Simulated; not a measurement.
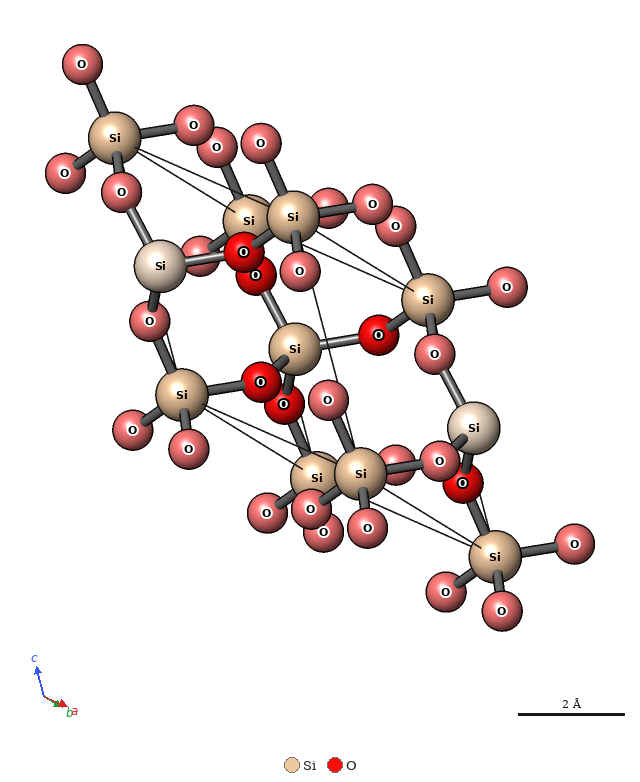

Figure 1. The structure (ball-and-stick view of the reduced cell, seen at an oblique angle; neighbours outside the cell are drawn fainter). An atom can appear more than once, as a periodic image. Near neighbours in the periodic cell (some may lie outside the picture): Si has 4 O at 1.59 to 1.65 Å; O has 2 Si at 1.59 to 1.65 Å.

Single-point calculation, with input and output: SiO₂

SiO₂ (P1, 6 atoms in the cell), computed with DFT, PBE, paw_fr, spin-orbit coupling.

The structure derives from an entry of the Crystallography Open Database. The run did not end well.

### Input
```yaml
crystal:
  lattice:
    - [-2.37405, 2.37405, 3.744]
    - [2.37405, -2.37405, 3.744]
    - [2.37405, 2.37405, -3.744]
  atoms:
    - { symbol: Si, position: [-0.0084244224, 0.0, -0.0084244224] }
    - { symbol: Si, position: [0.75, 0.25, 0.5] }
    - { symbol: O, position: [0.99838, 0.625, 0.87338] }
    - { symbol: O, position: [0.375, 0.24838, 0.37338] }
    - { symbol: O, position: [0.75162, 0.125, 0.12662] }
    - { symbol: O, position: [0.875, 0.00162, 0.62662] }
basis:
  ecutwfc: 420
kpoints:
  mp_grid: { grid: [8, 8, 8] }
hamiltonian:
  xc: pbe
  pseudopotentials: { kind: paw_fr }
scf:
  occupations: { method: gaussian, width: 0.05 }
output:
  forces: true
  eigenvalues: true
  stress: true
magnetization:
  noncollinear: true
  spin_orbit: true
```

Machine: 2 threads of Arm Neoverse V2, 24 GiB of memory available, shared host.

Launch command:
```bash
dft run input.yaml --threads 2 --pin off --max-ram 5120MiB --backend cpu --events-out ev --progress --plain --runs-dir out
```

### Log
```
Engine: dft, aarch64-unknown-linux-gnu
Pseudopotentials: kind: paw_fr
Pseudopotential: Si, paw_fr, valence charge 4, recommended cutoff 420 eV (normal), Si.paw#standard-fr
Pseudopotential: O, paw_fr, valence charge 6, recommended cutoff 420 eV (normal), O.paw#standard-fr
Functional definition: PBE
  parameter kappa = 0.804
  parameter beta = 0.06672455060314922
  exchange = pbe_x(kappa = kappa, mu = beta*pi^2/3)
  correlation = pbe_c(beta = beta)
non-collinear run that drives no moment, with spin-orbit: no starting moment large enough to seed its density (crystal.atoms[].spin), no starting occupations that ask for one, no magnetisation constraint and no magnetic field, so the semilocal B_xc is pinned to zero
Crystal: 6 atoms, lattice volume = 84.406 Å³
Basis set: ecut = 420 eV, 1637 PW (Γ), exchange–correlation on 72×72×72 points (8 copies of the dense FFT grid, shifted against one another)
Bands: 44, of which v1, the nominal top of the filled ones, is band 32 counted from 1 (31 counted from 0)
Symmetry: 1 space group operations + 1 with time reversal
Magnetic group: BNS 1.2 (UNI 2), of the structure as read, at distance tolerance 4.4e-5 Å
k-points: 260 of 512 (time reversal used)
Projection manifold: j_resolved (fully-relativistic pseudo-atomic orbitals)
Non-local potential: Si, projectors of the file, l = 0: 2, l = 1: 4, l = 2: 4
Non-local potential: O, projectors of the file, l = 0: 2, l = 1: 4, l = 2: 2
PAW form: soft (Blöchl's): semilocal exchange-correlation on the pseudo side does not see the compensation charge
PAW one-centre angular grid: Si, 110 points (default); XC on 64 Gauss nodes
PAW one-centre angular grid: O, 110 points (default); XC on 64 Gauss nodes
Initial density: superposition of atomic densities (chi_scale 0.1, normalization cell, long waves kept (reshape's long-wave potential 0.00 eV rms))
Initial wavefunctions: pseudopotential atomic-orbital guess
Functional: x = pbe(κ = 0.804, μ = 0.2195149727645171), c = pbe(β = 0.06672455060314922)
SCF iter   1: F=—  HF=-3551.505585 eV  |F-HF|=—  |Δ(HF+E_count)|=         —  Δρ=1.23e-1  dr2=1.17e1  dr2_m=0.00e0 (ungated)  ethr=3.10e-3  |M|=0.00e0 ∫|m|=0.00e0 μB  |m|>n=0.0e0 m-floor=0.0e0 τ_xc=0.0e0  β_m=0.30  ⟨swp⟩=7.0  Hψ=62011  notcnv=0  defer=190
preconditioner: auto → none  [insulator: Δε(μ)=7.446 eV  Ē_g=17.948 eV  σ=0.050 eV  W_gap=1.00  n_scr=14 (ndim 8)  ℏωp=22.9 eV  f_vac=0.102  D(μ)=0.00/eV (n_scr^D=0)  ε∞_Penn≈2.6]
SCF iter   2: F=—  HF=-3548.219344 eV  |F-HF|=—  |Δ(HF+E_count)|=    3.29e0  Δρ=4.27e-2  dr2=1.09e0  dr2_m=0.00e0 (ungated)  ethr=3.10e-3  |M|=0.00e0 ∫|m|=0.00e0 μB  |m|>n=0.0e0 m-floor=0.0e0 τ_xc=0.0e0  β_m=0.35  ⟨swp⟩=3.0  Hψ=25622  notcnv=0  defer=1236
SCF iter   3: F=—  HF=-3548.077373 eV  |F-HF|=—  |Δ(HF+E_count)|=   1.42e-1  Δρ=2.50e-2  dr2=2.03e-1  dr2_m=0.00e0 (ungated)  ethr=3.10e-3  |M|=0.00e0 ∫|m|=0.00e0 μB  |m|>n=0.0e0 m-floor=0.0e0 τ_xc=0.0e0  β_m=0.60  ⟨swp⟩=2.1  Hψ=18476  notcnv=0  defer=1236
SCF iter   4: F=—  HF=-3548.100291 eV  |F-HF|=—  |Δ(HF+E_count)|=   2.29e-2  Δρ=1.75e-3  dr2=1.94e-3  dr2_m=0.00e0 (ungated)  ethr=6.35e-4  |M|=0.00e0 ∫|m|=0.00e0 μB  |m|>n=0.0e0 m-floor=0.0e0 τ_xc=0.0e0  β_m=0.64  ⟨swp⟩=3.8  Hψ=21387  notcnv=0  defer=1236
SCF iter   5: F=—  HF=-3548.100596 eV  |F-HF|=—  |Δ(HF+E_count)|=   3.05e-4  Δρ=1.27e-3  dr2=1.05e-3  dr2_m=0.00e0 (ungated)  ethr=6.06e-6  |M|=0.00e0 ∫|m|=0.00e0 μB  |m|>n=0.0e0 m-floor=0.0e0 τ_xc=0.0e0  β_m=0.54  ⟨swp⟩=2.0  Hψ=18476  notcnv=0  defer=1236
SCF iter   6: F=—  HF=-3548.100352 eV  |F-HF|=—  |Δ(HF+E_count)|=   2.44e-4  Δρ=2.07e-4  dr2=1.88e-5  dr2_m=0.00e0 (ungated)  ethr=3.29e-6  |M|=0.00e0 ∫|m|=0.00e0 μB  |m|>n=0.0e0 m-floor=0.0e0 τ_xc=0.0e0  β_m=0.54  ⟨swp⟩=2.1  Hψ=16902  notcnv=0  defer=1236
SCF iter   7: F=—  HF=-3548.100401 eV  |F-HF|=—  |Δ(HF+E_count)|=   4.92e-5  Δρ=6.31e-5  dr2=1.06e-6  dr2_m=0.00e0 (ungated)  ethr=5.87e-8  |M|=0.00e0 ∫|m|=0.00e0 μB  |m|>n=0.0e0 m-floor=0.0e0 τ_xc=0.0e0  β_m=0.67  ⟨swp⟩=2.2  Hψ=17909  notcnv=0  defer=1236
```

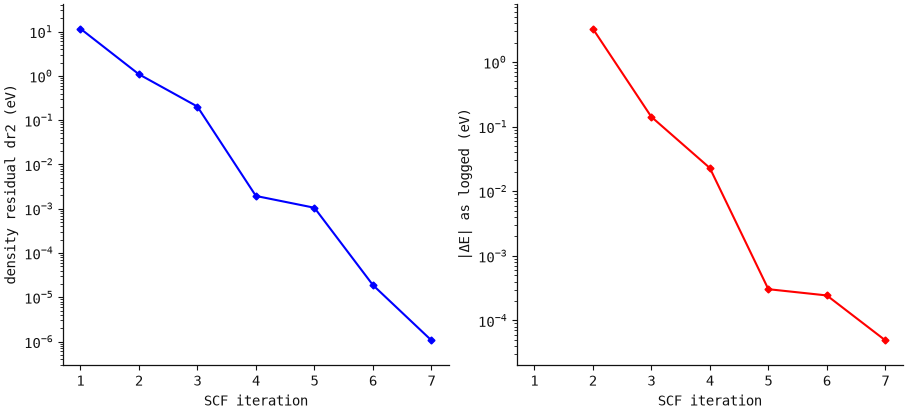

Figure 2. Convergence of the self-consistent field: density residual dr2 and size of the energy change against the SCF iteration. The run ended after 7 iterations.

### Outcome

| quantity | value |
| --- | --- |
| outcome | stopped at the time limit |
| space group (tolerance 0.01 Å) | P1 (1) |
| wall time | 1.8 min (CPU time 3.7 min) |
| peak memory | 1.6 GiB |

### What went wrong

Settings chosen away from the usual ones: hamiltonian.pseudopotentials set to {"kind": "paw_fr"}; magnetization set to {"noncollinear": true, "spin_orbit": true}. The run was cut off by its time limit, so the output is incomplete.
